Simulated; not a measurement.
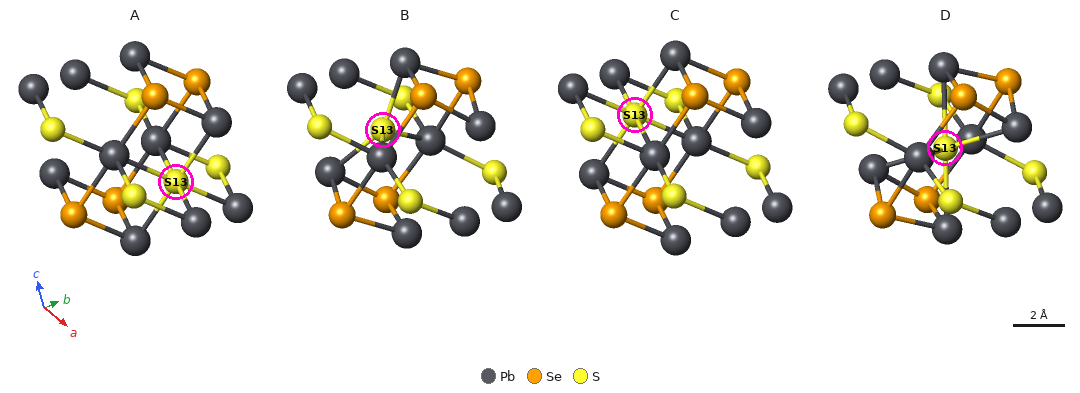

4 geometries from a converged minimum-energy path of a defect cell of composition Pb$_{8}$Se$_{4}$S$_{3}$ with an S vacancy (15 atoms in the cell), shuffled. A ball-and-stick model of the atoms within 5.1 Å of the middle of the path, seen slightly off an axis. The moving atom is ringed, with any periodic copies. Bonds to atoms that aren't drawn are left out.

Computed with DFT PBEsol, scalar-relativistic, plane waves, PAW. Settings: plane-wave cutoff 420 eV; k-point mesh 4 × 4 × 4; Gaussian smearing 0.1 eV; 3 movable images; climbing image; force threshold 0.05 eV/Å; iteration limit 60.

Which of them lies highest in energy?

D. In order along the path, whose images run from 0 to 4: A (image 0, 0.00 eV), D (image 2, +1.59 eV), B (image 3, +0.61 eV), C (image 4, 0.00 eV). It is a vacancy jump: a nearby atom moves into the empty site and leaves its own site empty. An S atom travels furthest, 4.25 Å from end to end, along −a, on a straight line. At the highest image its nearest neighbour (Pb) is 2.65 Å away, against 3.00 Å at the start, and the surrounding atoms stand up to 0.54 Å off the mean of their end positions.

Limits of the set-up: the periodic images lie only 8.5 Å apart, so the values are limited by the cell's size.

Timing: the PBEsol path search behind this (15 atoms in its input) took 26 min of wall time on 4 threads of Intel Xeon Platinum 8259CL (Skylake/Cascade Lake), with a peak memory of 4.8 GiB. Launch command: `dft run input.yaml --threads 4 --pin off --max-ram 9216MiB --backend cpu --events-out ev --progress --plain --runs-dir out`. The host was shared with other jobs. The program was a development build.
